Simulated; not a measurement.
## Geometry relaxation, with input and output: Pt

Pt (1 atom in the cell), computed with DFT PBEsol, scalar-relativistic, plane waves, PAW, PAW set soft_1, no spin polarisation.

The structure derives from a Materials Project entry. Figures and captions count atoms from 1; the log counts them from 0 in places.

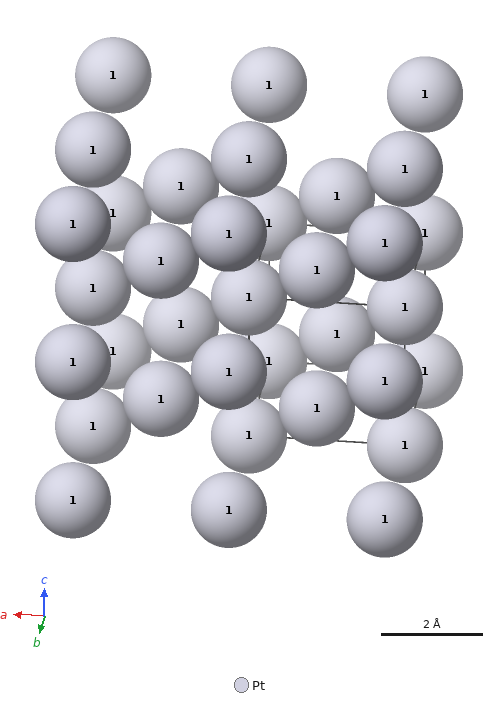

The starting structure (spheres-only view of the cell 2 times as large as that of the calculation, set on its symmetry axes, repeated 2 × 2 × 2, seen at an oblique angle; atoms are numbered from 1 in the order of the input). An atom can appear more than once, as a periodic image.

Results in brief:

```csv
quantity,value
outcome,converged
space group (tolerance 0.01 Å),Im-3m (229)
electrons treated,18
free energy,−12385.2801 eV
Fermi energy,22.802 eV
gap on the k-point mesh,none (metallic)
pressure,−0.03 GPa
final volume,15.20 Å³
largest force (length of the vector) at the end,under 0.001 eV/Å
final cell,"a = 2.703 Å, b = 2.703 Å, c = 2.703 Å, α = 109.47°, β = 109.47°, γ = 109.47°"
hardware,"2 threads of Arm Neoverse N1, 98 GiB of memory available, shared host"
wall time,8.7 s (CPU time 16 s)
peak memory,0.3 GiB
```

Remarks:

The program warns: the PAW datasets were made with another functional. Spin–orbit coupling is left out, which matters for Pt.

Input file:
```yaml
crystal:
  lattice:
    - [-1.5634467077, 1.5634467077, 1.5634467077]
    - [1.5634467077, -1.5634467077, 1.5634467077]
    - [1.5634467077, 1.5634467077, -1.5634467077]
  atoms:
    - { symbol: Pt, position: [0.0, 0.0, 0.0] }
basis:
  ecutwfc: 420
kpoints:
  mp_grid: { grid: [18, 18, 18] }
hamiltonian:
  xc: pbesol
  pseudopotentials: { kind: paw, paw: { folder: soft_1 } }
scf:
  occupations: { method: gaussian, width: 0.1 }
output:
  forces: true
  stress: true
  eigenvalues: true
  write_density: true
  write_potential: true
  elf: true
  volumetric_format: npy
relax:
  adjacent_minimum: "off"
  f_tol: 0.005
  max_steps: 80
  cell: { stress_tol: 0.05 }
```

Launch command:
```bash
dft run input.yaml --threads 2 --pin off --max-ram 4096MiB --backend cpu --events-out ev --progress --plain --runs-dir out
```

Output:
```
Warning: [file] the record states the generating functional pbe (its physics header spells it `PBE`), which answers neither for hamiltonian.xc's functional nor for the pbesol family's — results may be inconsistent (PPs are generated against a specific XC)
Engine: dft, aarch64-unknown-linux-gnu
Pseudopotentials: kind: paw
Pseudopotential: Pt, paw, valence charge 18, recommended cutoff 420 eV (normal), [file]
Functional definition: PBEsol
  exchange = pbesol_x
  correlation = pbesol_c
Crystal: 1 atoms, lattice volume = 15.287 Å³
Basis set: ecut = 420 eV, 321 PW (Γ), exchange–correlation on 40×40×40 points (8 copies of the dense FFT grid, shifted against one another)
Bands: 13, of which v1, the nominal top of the filled ones, is band 9 counted from 1 (8 counted from 0)
Symmetry: 48 space group operations
Space group: Im-3m (ITA 229), of the structure as read, at distance tolerance 2.5e-5 Å
k-points: 195 of 5832
Non-local potential: Pt, projectors of the file, l = 0: 3, l = 1: 2, l = 2: 2, l = 3: 1
PAW form: soft (Blöchl's): semilocal exchange-correlation on the pseudo side does not see the compensation charge
PAW frozen core: Pt, regenerated for the run's functional, and the local potential with it (the file was generated under x = pbe(κ = 0.804, μ = 0.2195149727645171), c = pbe(β = 0.06672455060314922))
PAW one-centre angular grid: Pt, 590 points (default); XC on 64 Gauss nodes
Initial density: superposition of atomic densities (chi_scale 0.1, normalization cell)
Initial wavefunctions: pseudopotential atomic-orbital guess
Functional: x = pbesol(κ = 0.804, μ = 0.12345679012345678), c = pbesol(β = 0.046)
SCF iter   1: F=—  HF=-12385.677219 eV  |F-HF|=—  |Δ(HF+E_count)|=         —  Δρ=9.36e-2  dr2=1.17e0  ethr=3.10e-3  ⟨swp⟩=5.0  Hψ=13019  notcnv=0
preconditioner: auto → none  [metal: Δε(μ)=0.015 eV  Ē_g=13.671 eV  σ=0.100 eV  W_gap=0.09  n_scr=0 (ndim 8)  ℏωp=30.0 eV  f_vac=0.000  D(μ)=0.69/eV (n_scr^D=12)]
SCF iter   2: F=—  HF=-12385.299155 eV  |F-HF|=—  |Δ(HF+E_count)|=   3.78e-1  Δρ=2.86e-2  dr2=4.80e-2  ethr=3.10e-3  ⟨swp⟩=2.4  Hψ=5949  notcnv=0  defer=20
SCF iter   3: F=—  HF=-12385.281836 eV  |F-HF|=—  |Δ(HF+E_count)|=   1.73e-2  Δρ=1.27e-2  dr2=6.59e-3  ethr=2.67e-4  ⟨swp⟩=2.7  Hψ=5011  notcnv=0  defer=20
SCF iter   4: F=—  HF=-12385.279652 eV  |F-HF|=—  |Δ(HF+E_count)|=   2.18e-3  Δρ=1.52e-3  dr2=7.82e-5  ethr=3.66e-5  ⟨swp⟩=1.0  Hψ=2520  notcnv=0  defer=20
SCF iter   5: F=—  HF=-12385.279650 eV  |F-HF|=—  |Δ(HF+E_count)|=   1.25e-6  Δρ=9.54e-5  dr2=9.29e-7  ethr=4.34e-7  ⟨swp⟩=2.6  Hψ=4208  notcnv=0  defer=20
SCF iter   6: F=-12385.279650 eV  HF=-12385.279650 eV  |F-HF|=3.93e-10  |Δ(HF+E_count)|=   9.70e-8  Δρ=5.19e-6  dr2=1.32e-9  ethr=5.56e-10  ⟨swp⟩=8.7  Hψ=16249  notcnv=0
SCF 1 converged in 6 iterations: F = -12385.279650 eV  dr2 = 1.32e-9
  greatest PAW one-centre occupation: 1.000 electrons in one spin orbital (limit 2), on the Pt atom at site 0 (counted from 0), in its partial waves of l = 0
relax step   1: F+E_penalty+E_count = -12385.27965017 eV  Δ(F+E_penalty+E_count) = +0.000e0 eV  max|allowed force component| = 0.000e0 eV/Å  Δτ_max = 0.0000 Å  P = -1.606 GPa  Ω = 15.287 Å³  (6 SCF iters, dr2 threshold 1.00e-7 eV, accepted)
Crystal: 1 atoms, lattice volume = 15.039 Å³
Initial density: handed on by an earlier stage of this run
Initial wavefunctions: those handed on with the density
iter 1 solved again at ethr=7.13e-7 eV; its pass at ethr=3.10e-3 eV (dr2=1.28e-4 eV) is discarded
SCF iter   1: F=—  HF=-12385.278801 eV  |F-HF|=—  |Δ(HF+E_count)|=         —  Δρ=1.19e-3  dr2=1.16e-4  ethr=7.13e-7  ⟨swp⟩=1.2  Hψ=16868  notcnv=0
preconditioner: auto → none  [metal: Δε(μ)=0.020 eV  Ē_g=14.134 eV  σ=0.100 eV  W_gap=0.11  n_scr=0 (ndim 8)  ℏωp=30.3 eV  f_vac=0.000  D(μ)=0.57/eV (n_scr^D=0)]
SCF iter   2: F=—  HF=-12385.278784 eV  |F-HF|=—  |Δ(HF+E_count)|=   1.66e-5  Δρ=5.54e-4  dr2=1.47e-5  ethr=6.43e-7  ⟨swp⟩=2.3  Hψ=3384  notcnv=0
SCF iter   3: F=—  HF=-12385.278785 eV  |F-HF|=—  |Δ(HF+E_count)|=   6.85e-7  Δρ=1.76e-4  dr2=2.06e-6  ethr=8.17e-8  ⟨swp⟩=2.1  Hψ=4318  notcnv=0
SCF iter   4: F=-12385.278785 eV  HF=-12385.278785 eV  |F-HF|=5.48e-9  |Δ(HF+E_count)|=   2.18e-7  Δρ=1.37e-5  dr2=6.83e-9  ethr=5.56e-10  ⟨swp⟩=5.2  Hψ=13899  notcnv=0
SCF 2 converged in 4 iterations: F = -12385.278785 eV  dr2 = 6.83e-9
relax step   2: F+E_penalty+E_count = -12385.27878487 eV  Δ(F+E_penalty+E_count) = +8.653e-4 eV  max|allowed force component| = 0.000e0 eV/Å  Δτ_max = 0.0000 Å  P = +2.954 GPa  Ω = 15.039 Å³  energy of the carried Pulay correction = +1.142e-4 eV  (4 SCF iters, dr2 threshold 1.00e-7 eV, rejected (line search))
Crystal: 1 atoms, lattice volume = 15.199 Å³
iter 1 solved again at ethr=1.93e-7 eV; its pass at ethr=3.10e-3 eV (dr2=3.47e-5 eV) is discarded
SCF iter   1: F=—  HF=-12385.280151 eV  |F-HF|=—  |Δ(HF+E_count)|=         —  Δρ=7.61e-4  dr2=4.90e-5  ethr=1.93e-7  ⟨swp⟩=2.0  Hψ=16762  notcnv=0
preconditioner: auto → none  [metal: Δε(μ)=0.024 eV  Ē_g=14.019 eV  σ=0.100 eV  W_gap=0.13  n_scr=0 (ndim 8)  ℏωp=30.1 eV  f_vac=0.000  D(μ)=0.59/eV (n_scr^D=0)]
SCF iter   2: F=—  HF=-12385.280145 eV  |F-HF|=—  |Δ(HF+E_count)|=   6.27e-6  Δρ=3.59e-4  dr2=6.39e-6  ethr=1.93e-7  ⟨swp⟩=2.0  Hψ=3497  notcnv=0
SCF iter   3: F=—  HF=-12385.280142 eV  |F-HF|=—  |Δ(HF+E_count)|=   2.82e-6  Δρ=1.18e-4  dr2=9.06e-7  ethr=3.55e-8  ⟨swp⟩=2.1  Hψ=4311  notcnv=0
SCF iter   4: F=—  HF=-12385.280144 eV  |F-HF|=—  |Δ(HF+E_count)|=   2.02e-6  Δρ=8.29e-6  dr2=2.47e-9  ethr=5.03e-9  ⟨swp⟩=2.2  Hψ=3412  notcnv=0
SCF iter   5: F=-12385.280144 eV  HF=-12385.280144 eV  |F-HF|=7.28e-12  |Δ(HF+E_count)|=   3.05e-9  Δρ=4.83e-7  dr2=8.98e-12  ethr=1.00e-12  ⟨swp⟩=4.0  Hψ=11554  notcnv=0
SCF 3 converged in 5 iterations: F = -12385.280144 eV  dr2 = 8.98e-12
relax step   3: F+E_penalty+E_count = -12385.28014389 eV  Δ(F+E_penalty+E_count) = -4.937e-4 eV  max|allowed force component| = 0.000e0 eV/Å  Δτ_max = 0.0000 Å  P = -0.036 GPa  Ω = 15.199 Å³  energy of the carried Pulay correction = +4.041e-5 eV  (5 SCF iters, accepted)
Initial wavefunctions: pseudopotential atomic-orbital guess (no wavefunctions were taken with the density)
iter 1 solved again at ethr=6.43e-8 eV; its pass at ethr=3.10e-3 eV (dr2=1.16e-5 eV) is discarded
SCF iter   1: F=—  HF=-12385.280109 eV  |F-HF|=—  |Δ(HF+E_count)|=         —  Δρ=1.38e-5  dr2=5.16e-9  ethr=6.43e-8  ⟨swp⟩=2.9  Hψ=19860  notcnv=0
preconditioner: auto → none  [metal: Δε(μ)=0.022 eV  Ē_g=14.017 eV  σ=0.100 eV  W_gap=0.13  n_scr=0 (ndim 8)  ℏωp=30.1 eV  f_vac=0.000  D(μ)=0.59/eV (n_scr^D=0)]
SCF iter   2: F=—  HF=-12385.280110 eV  |F-HF|=—  |Δ(HF+E_count)|=   2.69e-7  Δρ=6.45e-6  dr2=1.00e-9  ethr=2.87e-11  ⟨swp⟩=2.1  Hψ=4238  notcnv=0
SCF iter   3: F=—  HF=-12385.280110 eV  |F-HF|=—  |Δ(HF+E_count)|=  3.71e-10  Δρ=1.27e-6  dr2=1.47e-10  ethr=5.57e-12  ⟨swp⟩=2.3  Hψ=4260  notcnv=0
SCF iter   4: F=-12385.280110 eV  HF=-12385.280110 eV  |F-HF|=3.64e-12  |Δ(HF+E_count)|=  1.82e-11  Δρ=2.91e-7  dr2=2.66e-12  ethr=1.00e-12  ⟨swp⟩=3.2  Hψ=10690  notcnv=0
SCF 4 converged in 4 iterations: F = -12385.280110 eV  dr2 = 2.66e-12
relax step   4: F+E_penalty+E_count = -12385.28010968 eV  Δ(F+E_penalty+E_count) = +3.421e-5 eV  max|allowed force component| = 0.000e0 eV/Å  Δτ_max = 0.0000 Å  P = -0.033 GPa  Ω = 15.199 Å³  stress off target by 3.35e-2 GPa  SCF on the basis re-selected at this cell (its energy is not comparable with the rows above)  (4 SCF iters)
```

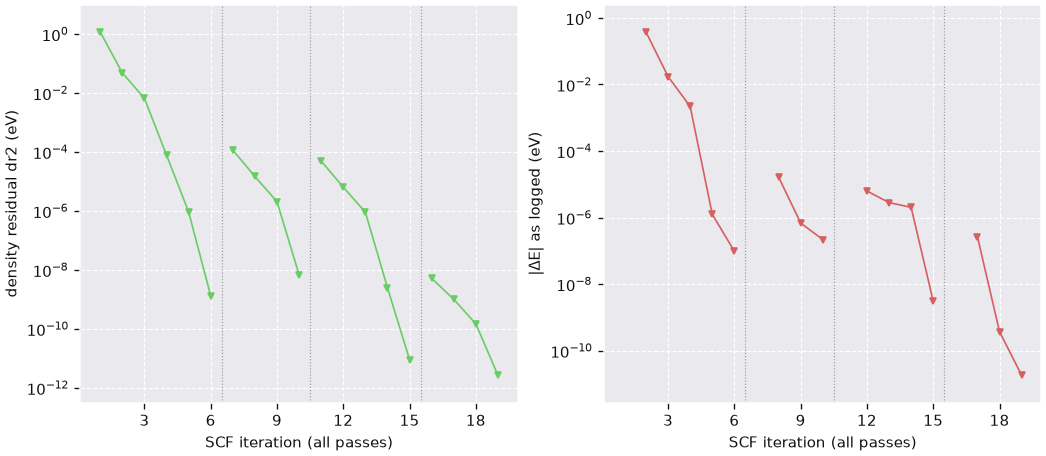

Convergence of the self-consistent field: density residual dr2 and size of the energy change against the SCF iteration. The dotted lines part the SCF passes of the relaxation: geometry steps, rejected trials and re-solves on a re-selected basis. The passes take 6, 4, 5 and 4 iterations.

```
basis re-selected at this cell: Δ(F+E_penalty+E_count) = +3.421e-5 eV, ΔP = +0.003 GPa vs the last step (what re-selecting the basis moved, of the pressure what is left beyond the Pulay correction that the steps carried, after the strain that the cell walked since its last selection, with what the two solves' SCF thresholds leave and, on support functions, any second-order correction that the steps lacked; it is no measure of the basis error at this ecutwfc). This SCF's stress stands 3.35e-2 GPa from its target on what of the cell is left free (relax.cell.stress_tol is 5.00e-2 GPa) and its largest allowed force component is 0.00e0 eV/Å (relax.f_tol is 5.00e-3 eV/Å): within both
SCF converged after 4 iterations
Free energy (F): -12385.280110 eV
Harris-Foulkes:  -12385.280110 eV  (|F-HF|=3.64e-12)
Internal energy: -12385.277152 eV  (E = F + TS)
E sigma→0 (E₀):  -12385.278631 eV
Entropy (-TS):   -0.002957 eV (-2.957 meV/atom)
Fermi energy:    22.802210 eV
--- Per-component energies (eV) ---
  E_band       = -134.938192
  E_kinetic    = 597.292631
  E_local      = -1437.477959  (includes V_loc(G=0)·N_el)
  E_nonlocal   = 207.324677
  E_hartree    = 544.538001
  E_xc         = -231.066645
  E_vxc        = -270.969571  (∫ρ·V_xc dr)
  E_paw        = -9345.987397  (= ΣΔE_a)
  E_vpaw       = -320.185127  (= ΣTr[D̂ρ^β])
  E_aug_tail   = 0.001156  (compensation charges beyond the density's cutoff)
  E_ewald      = -2720.188647
  E_core_change = 0.287031  (= ΣΔE_core)
  E_smearing   = -0.002957  (= −TS)
  E_closure    = 0.000000  (closes the sum)
  Σ components = -12385.280110   (vs F -12385.280110, Δ=0.00e0)
--- Forces (eV/Å), atoms counted from 1 ---
  atom   1  Pt    -0.00000000     0.00000000    -0.00000000
  max |Σ_I F_I| component: 9.66e-32 eV/Å
--- Stress (GPa, compression-positive) ---
       -0.033458      -0.000000       0.000000
        0.000000      -0.033458      -0.000000
       -0.000000      -0.000000      -0.033458
  P = ⅓ Tr σ = -0.0335 GPa (-0.335 kbar)
--- Band table (eV; the first three rows and the last of 195) ---
  k-point 0: bands = ["-75.5591", "-29.4375", "-29.4375", "-29.4375", "12.7754", "19.0434", "19.0434", "19.0434", "21.7118", "21.7118", "39.7703", "39.7703", "39.7703"]
  k-point 1: bands = ["-75.5581", "-29.4521", "-29.4426", "-29.4374", "12.9069", "18.9902", "19.0433", "19.1506", "21.6409", "21.7154", "39.8369", "39.8968", "39.9632"]
  k-point 2: bands = ["-75.5550", "-29.4943", "-29.4572", "-29.4371", "13.2898", "18.8402", "19.0347", "19.4674", "21.4711", "21.7280", "39.9537", "40.1199", "40.5283"]
  k-point 194: bands = ["-75.4952", "-29.7907", "-29.7907", "-29.7907", "16.2715", "16.2715", "23.3352", "23.3352", "23.3352", "30.4631", "30.4631", "30.4631", "36.0481"]
--- Relaxed structure (3 steps of the walk, 2 accepted, 1 SCFs on fresh bases) ---
  F+E_penalty+E_count = -12385.28010968 eV   max|allowed force component| = 0.000e0 eV/Å   (the final SCF, on the basis selected at the relaxed cell)
  cell:  # Å, volume = 15.1986 Å³
    - [-1.5604422860617577, 1.5604422860617577, 1.5604422860617577]
    - [1.5604422860617577, -1.5604422860617577, 1.5604422860617577]
    - [1.5604422860617577, 1.5604422860617577, -1.5604422860617577]
  atoms:
    - { symbol: Pt, position: [0.0, 0.0, 0.0] }
```

Trajectory as extended XYZ (Å, eV, eV/Å), 4 frames, from step=1 to step=4:
```
1
Lattice="-1.5634 1.5634 1.5634 1.5634 -1.5634 1.5634 1.5634 1.5634 -1.5634" Properties=species:S:1:pos:R:3:forces:R:3 step=1 energy=-12385.27965 pressure_GPa=-1.61
Pt    0.0000    0.0000    0.0000    0.0000   0.0000   0.0000
1
Lattice="-1.5550 1.5550 1.5550 1.5550 -1.5550 1.5550 1.5550 1.5550 -1.5550" Properties=species:S:1:pos:R:3:forces:R:3 step=2 energy=-12385.27879 pressure_GPa=2.95 accepted=F
Pt    0.0000    0.0000    0.0000    0.0000   0.0000   0.0000
1
Lattice="-1.5604 1.5604 1.5604 1.5604 -1.5604 1.5604 1.5604 1.5604 -1.5604" Properties=species:S:1:pos:R:3:forces:R:3 step=3 energy=-12385.28014 pressure_GPa=-0.04
Pt    0.0000    0.0000    0.0000    0.0000   0.0000   0.0000
1
Lattice="-1.5604 1.5604 1.5604 1.5604 -1.5604 1.5604 1.5604 1.5604 -1.5604" Properties=species:S:1:pos:R:3:forces:R:3 step=4 energy=-12385.28011 pressure_GPa=-0.03
Pt    0.0000    0.0000    0.0000    0.0000   0.0000   0.0000
```

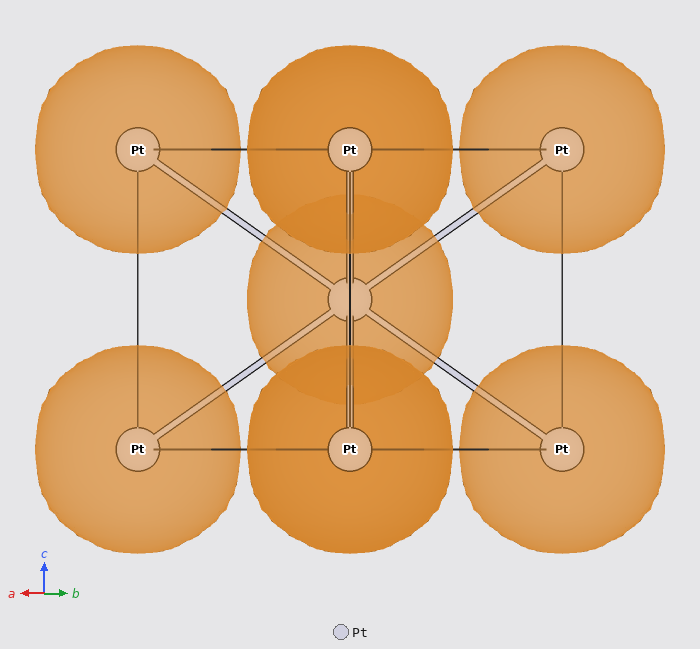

Isosurface of the valence pseudo-density at 0.6 e/Å³ (orange), seen along [110]. Sticks mark near contacts. The outline is the cell set on symmetry axes. At this value the density breaks into separate islands; it holds about 80 % of the electrons treated as valence (semicore included). It is pinched off along the Pt–Pt (2.70 Å) contacts. On the grid the lowest density along these lines, outside the cores, is 0.42 e/Å³ (Pt–Pt, 2.70 Å). The fields are those of the smooth PAW valence density.

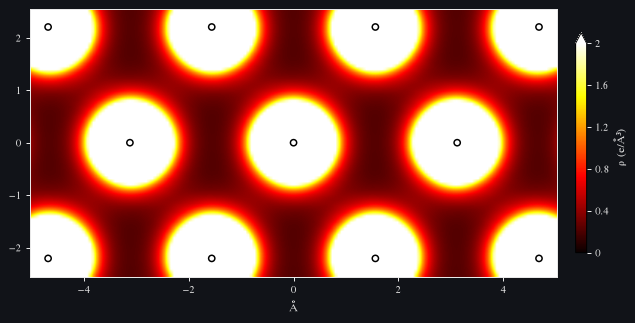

Valence electron density on the (101̄) plane of the conventional cell. Circles mark the nuclei in the plane (Pt). Pt–Pt (2.70 Å): ρ is about 0.42 e/Å³ halfway. Away from the nuclei the density in this plane falls to 0.22 e/Å³ at its lowest.
